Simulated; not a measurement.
**Run report: HfO₂, band-structure calculation (part 2 of 2)**

The same run, continued: HfO₂ (P2₁/c, 12 atoms in the cell); DFT, PBE with spin-orbit coupling, plane waves, PAW; cutoff 420 eV, 6×6×6 k-mesh, fixed occupations. The structure derives from a Materials Project entry. The geometry comes from this level: r2SCAN.

Geometry of the input (Å; fractional positions):
```
5.1139  0.0000  0.0048
0.0000  5.1814  0.0000
-0.8747  0.0000  5.2223
Hf 0.2762  0.4582  0.7082
Hf 0.7238  0.9582  0.7918
Hf 0.7238  0.5418  0.2918
Hf 0.2762  0.0418  0.2082
O  0.4479  0.7423  0.9785
O  0.5521  0.2423  0.5215
O  0.5521  0.2577  0.0215
O  0.4479  0.7577  0.4785
O  0.0701  0.3339  0.3439
O  0.9299  0.8339  0.1561
O  0.9299  0.6661  0.6561
O  0.0701  0.1661  0.8439
```

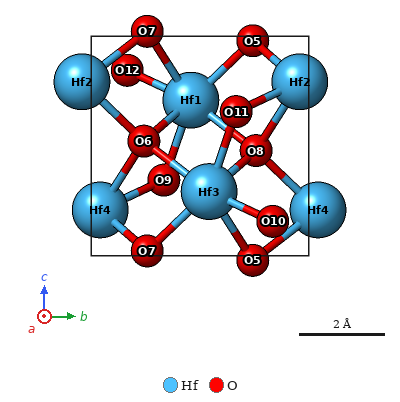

Fig. 1: The input geometry (ball-and-stick view of the cell of the calculation, along the a axis; atoms are numbered from 1 in the order of the input). An atom can appear more than once, as a periodic image.

**Output, continued**
```
  k-point 0: bands = ["-46.0661", "-46.0661", "-46.0459", "-46.0459", "-46.0427", "-46.0427", "-46.0420", "-46.0420", "-20.4965", "-20.4965", "-20.4814", "-20.4814", "-20.4789", "-20.4789", "-20.3614", "-20.3614", "-13.1664", "-13.1664", "-13.1283", "-13.1283", "-13.0935", "-13.0935", "-12.8066", "-12.8066", "-12.8063", "-12.8063", "-12.7838", "-12.7838", "-12.6504", "-12.6504", "-12.5796", "-12.5796", "-3.9536", "-3.9536", "-2.6315", "-2.6315", "-2.4710", "-2.4710", "-2.4577", "-2.4577",
      "-2.0238", "-2.0238", "-1.9692", "-1.9692", "-1.7190", "-1.7190", "-1.6486", "-1.6486", "3.1192", "3.1192", "3.1212", "3.1212", "3.1295", "3.1295", "3.1297", "3.1297", "3.1390", "3.1390", "3.1417", "3.1417", "3.1476", "3.1476", "3.1521", "3.1521", "3.1553", "3.1553", "3.1729", "3.1729", "3.1776", "3.1776", "3.2031", "3.2031", "4.8353", "4.8353", "4.8472", "4.8472", "4.8508", "4.8508", "4.8567", "4.8567",
      "4.8637", "4.8637", "4.8683", "4.8683", "4.8739", "4.8739", "4.8760", "4.8760", "4.8814", "4.8814", "4.8838", "4.8838", "4.8878", "4.8878", "4.8932", "4.8932", "4.8956", "4.8956", "4.9176", "4.9176", "4.9209", "4.9209", "4.9431", "4.9431", "8.6826", "8.6826", "8.7672", "8.7672", "9.3170", "9.3170", "9.4692", "9.4692", "9.6258", "9.6258", "9.9388", "9.9388", "10.7289", "10.7289", "11.0314", "11.0314",
      "11.1986", "11.1986", "11.3674", "11.3674", "11.4442", "11.4442", "11.5865", "11.5865", "12.1082", "12.1082", "12.2511", "12.2511", "12.2693", "12.2693", "12.3053", "12.3053", "12.5145", "12.5145", "13.0116", "13.0116", "13.0141", "13.0141", "13.1503", "13.1503", "13.6019", "13.6019", "13.6481", "13.6481", "13.9688", "13.9688", "14.1470", "14.1470", "18.6923", "18.6923", "19.2713", "19.2713", "19.3490", "19.3490", "19.6966", "19.6966",
      "19.8550", "19.8550", "20.0649", "20.0649", "20.3381", "20.3381"]
  k-point 1: bands = ["-46.0647", "-46.0647", "-46.0469", "-46.0469", "-46.0427", "-46.0427", "-46.0424", "-46.0424", "-20.4946", "-20.4946", "-20.4850", "-20.4850", "-20.4694", "-20.4694", "-20.3693", "-20.3693", "-13.1683", "-13.1683", "-13.1076", "-13.1076", "-13.0608", "-13.0608", "-12.8581", "-12.8581", "-12.7962", "-12.7962", "-12.7630", "-12.7630", "-12.6641", "-12.6641", "-12.6076", "-12.6076", "-3.8424", "-3.8424", "-2.6077", "-2.6077", "-2.5017", "-2.5017", "-2.4477", "-2.4477",
      "-2.0979", "-2.0979", "-1.9642", "-1.9642", "-1.7762", "-1.7762", "-1.6534", "-1.6534", "3.1193", "3.1193", "3.1216", "3.1216", "3.1278", "3.1278", "3.1300", "3.1300", "3.1393", "3.1393", "3.1416", "3.1416", "3.1474", "3.1474", "3.1526", "3.1526", "3.1559", "3.1559", "3.1721", "3.1721", "3.1788", "3.1788", "3.1997", "3.1997", "4.8352", "4.8352", "4.8463", "4.8463", "4.8499", "4.8499", "4.8552", "4.8552",
      "4.8641", "4.8641", "4.8688", "4.8688", "4.8716", "4.8716", "4.8748", "4.8748", "4.8823", "4.8823", "4.8848", "4.8848", "4.8900", "4.8900", "4.8937", "4.8937", "4.8956", "4.8956", "4.9160", "4.9160", "4.9209", "4.9209", "4.9398", "4.9398", "8.7587", "8.7587", "8.9093", "8.9093", "9.4861", "9.4861", "9.5448", "9.5448", "9.7289", "9.7289", "9.9993", "9.9993", "10.6181", "10.6181", "10.9606", "10.9606",
      "11.0424", "11.0424", "11.2735", "11.2735", "11.5386", "11.5386", "11.6600", "11.6600", "11.9021", "11.9021", "12.0995", "12.0995", "12.3445", "12.3445", "12.4333", "12.4333", "12.5246", "12.5246", "12.8307", "12.8307", "12.9187", "12.9187", "13.2529", "13.2529", "13.4203", "13.4203", "13.6036", "13.6036", "13.8707", "13.8707", "14.0576", "14.0576", "18.7332", "18.7332", "19.1772", "19.1772", "19.2713", "19.2713", "19.7905", "19.7905",
      "19.9710", "19.9710", "20.0670", "20.0670", "20.5683", "20.5683"]
  k-point 2: bands = ["-46.0608", "-46.0608", "-46.0504", "-46.0504", "-46.0428", "-46.0428", "-46.0427", "-46.0427", "-20.4917", "-20.4917", "-20.4875", "-20.4875", "-20.4486", "-20.4486", "-20.3908", "-20.3908", "-13.1505", "-13.1505", "-13.0812", "-13.0812", "-12.9859", "-12.9859", "-12.8923", "-12.8923", "-12.8194", "-12.8194", "-12.7579", "-12.7579", "-12.7061", "-12.7061", "-12.6537", "-12.6537", "-3.5375", "-3.5375", "-2.7169", "-2.7169", "-2.5389", "-2.5389", "-2.4430", "-2.4430",
      "-2.1479", "-2.1479", "-1.9895", "-1.9895", "-1.8462", "-1.8462", "-1.7041", "-1.7041", "3.1198", "3.1198", "3.1214", "3.1214", "3.1268", "3.1268", "3.1288", "3.1288", "3.1392", "3.1392", "3.1404", "3.1404", "3.1480", "3.1480", "3.1523", "3.1523", "3.1602", "3.1602", "3.1714", "3.1714", "3.1802", "3.1802", "3.1916", "3.1916", "4.8358", "4.8358", "4.8423", "4.8423", "4.8507", "4.8507", "4.8531", "4.8531",
      "4.8629", "4.8629", "4.8649", "4.8649", "4.8712", "4.8712", "4.8760", "4.8760", "4.8822", "4.8822", "4.8855", "4.8855", "4.8927", "4.8927", "4.8951", "4.8951", "4.9004", "4.9004", "4.9133", "4.9133", "4.9197", "4.9197", "4.9311", "4.9311", "8.9979", "8.9979", "9.3099", "9.3099", "9.5667", "9.5667", "9.7948", "9.7948", "10.1259", "10.1259", "10.2489", "10.2489", "10.3502", "10.3502", "10.5953", "10.5953",
      "10.7251", "10.7251", "11.3269", "11.3269", "11.5288", "11.5288", "11.6270", "11.6270", "11.7935", "11.7935", "11.8955", "11.8955", "12.1556", "12.1556", "12.3358", "12.3358", "12.6016", "12.6016", "12.7275", "12.7275", "12.8267", "12.8267", "13.1343", "13.1343", "13.3865", "13.3865", "13.5552", "13.5552", "13.6479", "13.6479", "13.8260", "13.8260", "18.8148", "18.8148", "19.0241", "19.0241", "19.3095", "19.3095", "19.5942", "19.5942",
      "20.1354", "20.1354", "20.2528", "20.2528", "20.6869", "20.6869"]
  k-point 79: bands = ["-46.0521", "-46.0521", "-46.0521", "-46.0521", "-46.0462", "-46.0462", "-46.0462", "-46.0462", "-20.4733", "-20.4733", "-20.4661", "-20.4661", "-20.4452", "-20.4452", "-20.4399", "-20.4399", "-13.1180", "-13.1180", "-13.0875", "-13.0875", "-13.0536", "-13.0536", "-13.0299", "-13.0299", "-12.7318", "-12.7318", "-12.7265", "-12.7265", "-12.6485", "-12.6485", "-12.6411", "-12.6411", "-3.0737", "-3.0737", "-3.0729", "-3.0729", "-2.7555", "-2.7555", "-2.7452", "-2.7452",
      "-1.8613", "-1.8613", "-1.8396", "-1.8396", "-1.8303", "-1.8303", "-1.7400", "-1.7400", "3.1219", "3.1219", "3.1256", "3.1256", "3.1278", "3.1278", "3.1284", "3.1284", "3.1406", "3.1406", "3.1444", "3.1444", "3.1445", "3.1445", "3.1480", "3.1480", "3.1542", "3.1542", "3.1760", "3.1760", "3.1793", "3.1793", "3.1806", "3.1806", "4.8446", "4.8446", "4.8487", "4.8487", "4.8512", "4.8512", "4.8521", "4.8521",
      "4.8629", "4.8629", "4.8683", "4.8683", "4.8708", "4.8708", "4.8736", "4.8736", "4.8835", "4.8835", "4.8840", "4.8840", "4.8851", "4.8851", "4.8882", "4.8882", "4.8957", "4.8957", "4.9134", "4.9134", "4.9181", "4.9181", "4.9200", "4.9200", "9.6261", "9.6261", "9.6440", "9.6440", "9.8424", "9.8424", "9.8959", "9.8959", "10.1966", "10.1966", "10.2229", "10.2229", "10.5367", "10.5367", "10.5930", "10.5930",
      "11.3043", "11.3043", "11.3155", "11.3155", "11.3354", "11.3354", "11.4447", "11.4447", "11.8124", "11.8124", "11.8176", "11.8176", "11.8260", "11.8260", "11.9276", "11.9276", "12.5654", "12.5654", "12.6078", "12.6078", "12.9411", "12.9411", "12.9450", "12.9450", "13.0633", "13.0633", "13.1006", "13.1006", "13.3949", "13.3949", "13.4727", "13.4727", "18.7233", "18.7233", "18.7577", "18.7577", "19.3420", "19.3420", "19.4887", "19.4887",
      "19.8446", "19.8446", "19.8770", "19.8770", "20.1910", "20.1910"]
```

**File rho_z.tsv**
```
# z_ang	rho[e/angstrom^3]	m_x[e/angstrom^3]	m_y[e/angstrom^3]	m_z[e/angstrom^3]	m_norm[e/angstrom^3]
# format = dft-planar-average/11
# lattice	5.113864853	0.000000000	0.004759026
# lattice	0.000000000	5.181407914	0.000000000
# lattice	-0.874690393	0.000000000	5.222278567
# sites	12
# site	72	0.792944595	2.374032063	3.699696369
# site	72	3.008884669	4.964736020	4.138480508
# site	72	3.446229865	2.807375851	1.527341224
# site	72	1.230289791	0.216671894	1.088557085
# site	8	1.434737076	3.846266359	5.112196767
# site	8	2.367092187	1.255562402	2.725980109
# site	8	2.804437384	1.335141555	0.114840826
# site	8	1.872082273	3.925845512	2.501057484
# site	8	0.057866941	1.729917244	1.796527904
# site	8	4.618652716	4.320621201	0.819370406
# site	8	4.181307519	3.451490671	3.430509689
# site	8	-0.379478256	0.860786713	4.407667188
0.000000	6.443276e-1	0.000000e0	0.000000e0	0.000000e0	0.000000e0
0.147084	6.326748e-1	0.000000e0	0.000000e0	0.000000e0	0.000000e0
0.294168	6.208476e-1	0.000000e0	0.000000e0	0.000000e0	0.000000e0
0.441252	6.639666e-1	0.000000e0	0.000000e0	0.000000e0	0.000000e0
0.588336	8.084419e-1	0.000000e0	0.000000e0	0.000000e0	0.000000e0
0.735420	1.057425e0	0.000000e0	0.000000e0	0.000000e0	0.000000e0
0.882504	1.362144e0	0.000000e0	0.000000e0	0.000000e0	0.000000e0
1.029588	1.642321e0	0.000000e0	0.000000e0	0.000000e0	0.000000e0
1.176672	1.828728e0	0.000000e0	0.000000e0	0.000000e0	0.000000e0
1.323756	1.891877e0	0.000000e0	0.000000e0	0.000000e0	0.000000e0
1.470840	1.828728e0	0.000000e0	0.000000e0	0.000000e0	0.000000e0
1.617924	1.642321e0	0.000000e0	0.000000e0	0.000000e0	0.000000e0
1.765008	1.362144e0	0.000000e0	0.000000e0	0.000000e0	0.000000e0
1.912092	1.057425e0	0.000000e0	0.000000e0	0.000000e0	0.000000e0
2.059176	8.084419e-1	0.000000e0	0.000000e0	0.000000e0	0.000000e0
2.206260	6.639666e-1	0.000000e0	0.000000e0	0.000000e0	0.000000e0
2.353344	6.208476e-1	0.000000e0	0.000000e0	0.000000e0	0.000000e0
2.500428	6.326748e-1	0.000000e0	0.000000e0	0.000000e0	0.000000e0
2.647512	6.443276e-1	0.000000e0	0.000000e0	0.000000e0	0.000000e0
2.794596	6.326748e-1	0.000000e0	0.000000e0	0.000000e0	0.000000e0
2.941680	6.208476e-1	0.000000e0	0.000000e0	0.000000e0	0.000000e0
3.088764	6.639666e-1	0.000000e0	0.000000e0	0.000000e0	0.000000e0
3.235848	8.084419e-1	0.000000e0	0.000000e0	0.000000e0	0.000000e0
3.382932	1.057425e0	0.000000e0	0.000000e0	0.000000e0	0.000000e0
3.530016	1.362144e0	0.000000e0	0.000000e0	0.000000e0	0.000000e0
3.677100	1.642321e0	0.000000e0	0.000000e0	0.000000e0	0.000000e0
3.824184	1.828728e0	0.000000e0	0.000000e0	0.000000e0	0.000000e0
3.971268	1.891877e0	0.000000e0	0.000000e0	0.000000e0	0.000000e0
4.118352	1.828728e0	0.000000e0	0.000000e0	0.000000e0	0.000000e0
4.265436	1.642321e0	0.000000e0	0.000000e0	0.000000e0	0.000000e0
4.412520	1.362144e0	0.000000e0	0.000000e0	0.000000e0	0.000000e0
4.559604	1.057425e0	0.000000e0	0.000000e0	0.000000e0	0.000000e0
4.706688	8.084419e-1	0.000000e0	0.000000e0	0.000000e0	0.000000e0
4.853772	6.639666e-1	0.000000e0	0.000000e0	0.000000e0	0.000000e0
5.000856	6.208476e-1	0.000000e0	0.000000e0	0.000000e0	0.000000e0
5.147940	6.326748e-1	0.000000e0	0.000000e0	0.000000e0	0.000000e0
```

**File v_z.tsv**
```
# z_ang	v_es[eV]	v_tot[eV]	b_x[eV]	b_y[eV]	b_z[eV]
# format = dft-planar-average/11
# xc	pbe
# density_cutoff_ev	1680
# datasets	Hf=:simpson_from_first_knot:soft	O=:simpson_from_first_knot:soft
# lattice	5.113864853	0.000000000	0.004759026
# lattice	0.000000000	5.181407914	0.000000000
# lattice	-0.874690393	0.000000000	5.222278567
# sites	12
# site	72	0.792944595	2.374032063	3.699696369
# site	72	3.008884669	4.964736020	4.138480508
# site	72	3.446229865	2.807375851	1.527341224
# site	72	1.230289791	0.216671894	1.088557085
# site	8	1.434737076	3.846266359	5.112196767
# site	8	2.367092187	1.255562402	2.725980109
# site	8	2.804437384	1.335141555	0.114840826
# site	8	1.872082273	3.925845512	2.501057484
# site	8	0.057866941	1.729917244	1.796527904
# site	8	4.618652716	4.320621201	0.819370406
# site	8	4.181307519	3.451490671	3.430509689
# site	8	-0.379478256	0.860786713	4.407667188
0.000000	1.191788e1	1.239606e0	0.000000e0	0.000000e0	0.000000e0
0.147084	1.180084e1	1.066110e0	0.000000e0	0.000000e0	0.000000e0
0.294168	1.130077e1	4.278154e-1	0.000000e0	0.000000e0	0.000000e0
0.441252	1.065750e1	-4.025847e-1	0.000000e0	0.000000e0	0.000000e0
0.588336	9.892786e0	-1.387329e0	0.000000e0	0.000000e0	0.000000e0
0.735420	8.939063e0	-2.650714e0	0.000000e0	0.000000e0	0.000000e0
0.882504	7.953918e0	-3.984679e0	0.000000e0	0.000000e0	0.000000e0
1.029588	7.193315e0	-5.060895e0	0.000000e0	0.000000e0	0.000000e0
1.176672	6.761281e0	-5.736734e0	0.000000e0	0.000000e0	0.000000e0
1.323756	6.538819e0	-6.041230e0	0.000000e0	0.000000e0	0.000000e0
1.470840	6.761281e0	-5.736734e0	0.000000e0	0.000000e0	0.000000e0
1.617924	7.193315e0	-5.060895e0	0.000000e0	0.000000e0	0.000000e0
1.765008	7.953918e0	-3.984679e0	0.000000e0	0.000000e0	0.000000e0
1.912092	8.939063e0	-2.650714e0	0.000000e0	0.000000e0	0.000000e0
2.059176	9.892786e0	-1.387329e0	0.000000e0	0.000000e0	0.000000e0
2.206260	1.065750e1	-4.025847e-1	0.000000e0	0.000000e0	0.000000e0
2.353344	1.130077e1	4.278154e-1	0.000000e0	0.000000e0	0.000000e0
2.500428	1.180084e1	1.066110e0	0.000000e0	0.000000e0	0.000000e0
2.647512	1.191788e1	1.239606e0	0.000000e0	0.000000e0	0.000000e0
2.794596	1.180084e1	1.066110e0	0.000000e0	0.000000e0	0.000000e0
2.941680	1.130077e1	4.278154e-1	0.000000e0	0.000000e0	0.000000e0
3.088764	1.065750e1	-4.025847e-1	0.000000e0	0.000000e0	0.000000e0
3.235848	9.892786e0	-1.387329e0	0.000000e0	0.000000e0	0.000000e0
3.382932	8.939063e0	-2.650714e0	0.000000e0	0.000000e0	0.000000e0
3.530016	7.953918e0	-3.984679e0	0.000000e0	0.000000e0	0.000000e0
3.677100	7.193315e0	-5.060895e0	0.000000e0	0.000000e0	0.000000e0
3.824184	6.761281e0	-5.736734e0	0.000000e0	0.000000e0	0.000000e0
3.971268	6.538819e0	-6.041230e0	0.000000e0	0.000000e0	0.000000e0
4.118352	6.761281e0	-5.736734e0	0.000000e0	0.000000e0	0.000000e0
4.265436	7.193315e0	-5.060895e0	0.000000e0	0.000000e0	0.000000e0
4.412520	7.953918e0	-3.984679e0	0.000000e0	0.000000e0	0.000000e0
4.559604	8.939063e0	-2.650714e0	0.000000e0	0.000000e0	0.000000e0
4.706688	9.892786e0	-1.387329e0	0.000000e0	0.000000e0	0.000000e0
4.853772	1.065750e1	-4.025847e-1	0.000000e0	0.000000e0	0.000000e0
5.000856	1.130077e1	4.278154e-1	0.000000e0	0.000000e0	0.000000e0
5.147940	1.180084e1	1.066110e0	0.000000e0	0.000000e0	0.000000e0
```

**Key numbers**

| quantity | value |
| --- | --- |
| outcome | converged |
| space group (tolerance 0.01 Å) | P2₁/c (14) |
| electrons treated | 152 |
| free energy | −67521.1349 eV |
| Fermi energy | 14.147 eV |
| gap on the k-point mesh | 4.09 eV |
| net moment of the cell | 0.00 μB |
| integrated absolute moment | 0.00 μB |
| pressure | 5.29 GPa |
| largest force (length of the vector) | 0.084 eV/Å |
| hardware | 1 × NVIDIA H100 80GB HBM3, 2 threads of AMD EPYC (Zen 3), 144 GiB of memory available, shared host |
| wall time | 25 s (CPU time 43 s) |
| peak memory | 2.5 GiB |

**Remarks**

The cell is under a pressure of 5.3 GPa at this level, so it is not at its volume of zero pressure.
